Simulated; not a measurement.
Take the following structure.

```yaml
crystal:
  lattice:
    - [4.59525, 0.00000, 0.00000]
    - [0.00000, 4.77507, 0.00000]
    - [-0.01811, 0.00000, 3.32612]
  atoms:
    - { symbol: Ti, position: [0.98053, 0.00000, 0.96169] }
    - { symbol: Al, position: [0.51947, 0.00000, 0.53831] }
    - { symbol: Ti, position: [0.48053, 0.50000, 0.96169] }
    - { symbol: Al, position: [0.01947, 0.50000, 0.53831] }
```

Before looking at a picture, describe the arrangement of atoms.

Answer. The solid is TiAl. Space group: Cm (No. 8). Lattice: base-centred monoclinic. The cell has 4 atoms, namely 2 Ti, 2 Al. The numbers of neighbours within bonding distance are Ti 5 and Al 5. Some metal-metal contacts may not be counted.

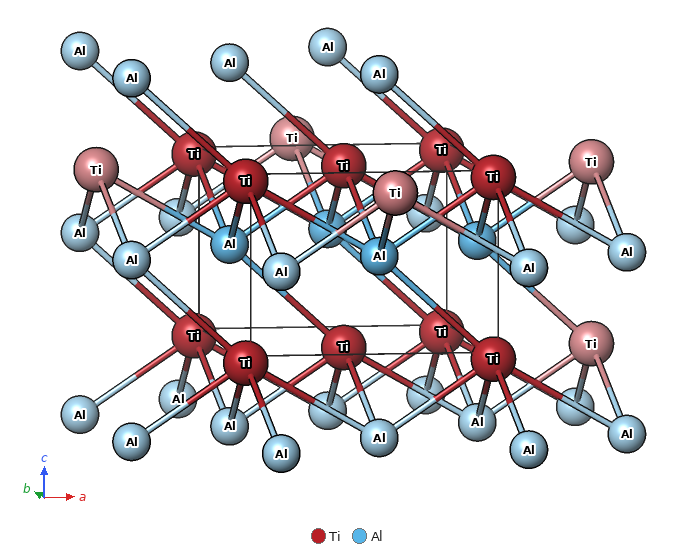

We look at a ball-and-stick model of the crystal slightly off an axis. Atoms at the boundary of the conventional unit cell (the box) are drawn once for each face, edge or corner they touch. Bonded neighbours in the next cells are drawn too, in fainter colours.

The structure was taken from a structure listed in the Materials Project. The cell was then strained or its atoms displaced on purpose. A calculation with the program used it as input.

At this level of theory the cell isn't at rest (stretched, at -7 GPa and force components up to 1.2 eV/Å), so its distances can differ from those at equilibrium, the more so the softer the solid.

Timing: the PBE single point behind this (2 atoms in its input) took 29 s on one thread (processor not recorded). Launch command: `dft run input.yaml --threads 1 --pin off --max-ram 1331MiB --backend cpu --events-out ev --progress --plain --runs-dir out`. The program was a development build.
